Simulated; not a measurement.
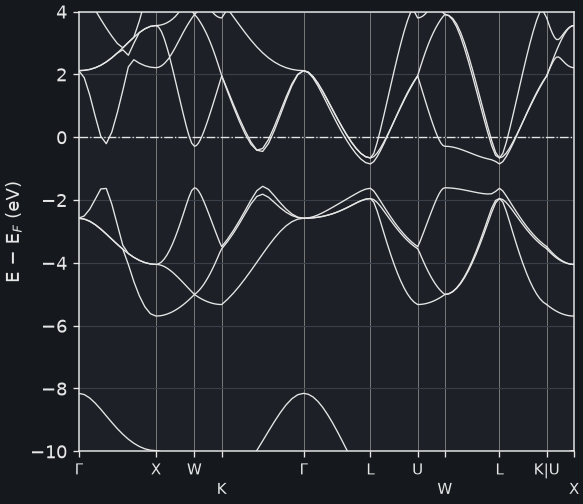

Band structure. Energies are counted from the Fermi level.

What lattice type does the k path imply?

Answer. A face-centred cubic lattice: the path Γ–X–W–K–Γ–L–U–W–L–K|U–X runs through the special points of its Brillouin zone.

System: rocksalt BiTe, space group Fm-3m (No. 225), 2 atoms in the primitive cell.

```cif
data_structure
_symmetry_space_group_name_H-M 'P 1'
_symmetry_Int_Tables_number 1
_cell_length_a 4.5750
_cell_length_b 4.5750
_cell_length_c 4.5750
_cell_angle_alpha 60.000
_cell_angle_beta 60.000
_cell_angle_gamma 60.000
_cell_volume 67.71
loop_
_atom_site_label
_atom_site_type_symbol
_atom_site_fract_x
_atom_site_fract_y
_atom_site_fract_z
_atom_site_occupancy
Bi1 Bi 0.00000 0.00000 0.00000 1
Te1 Te 0.50000 0.50000 0.50000 1
```

Computed with an electronic-structure code: PBE, built-in PAW, no spin polarisation, no spin-orbit coupling, 7×7×7 k mesh, 420 eV cutoff, Fermi-Dirac smearing of 0.05 eV.

Does this material conduct, going by its bands?

Answer. A metal: bands cross the Fermi level along this path.

Which levels at Γ lie nearest to the Fermi level?

Answer. At Γ the nearest levels lie 2.58 eV below and 2.12 eV above the Fermi level.

Spin-orbit coupling is left out, which matters for Bi and Te. Bands are joined in order of energy, so crossings between the computed points show as kinks or gaps.

Cost: the PBE band structure behind this (2 atoms in its input) needed 2.5 s of wall time on 2 threads of Intel Xeon 6975P-C (Granite Rapids), with a peak memory of 0.42 GiB. Command: `dft run input.yaml --threads 2 --pin off --max-ram 5632MiB --backend cpu --events-out ev --progress --plain --runs-dir out`. The host was shared, and the program was a development build.
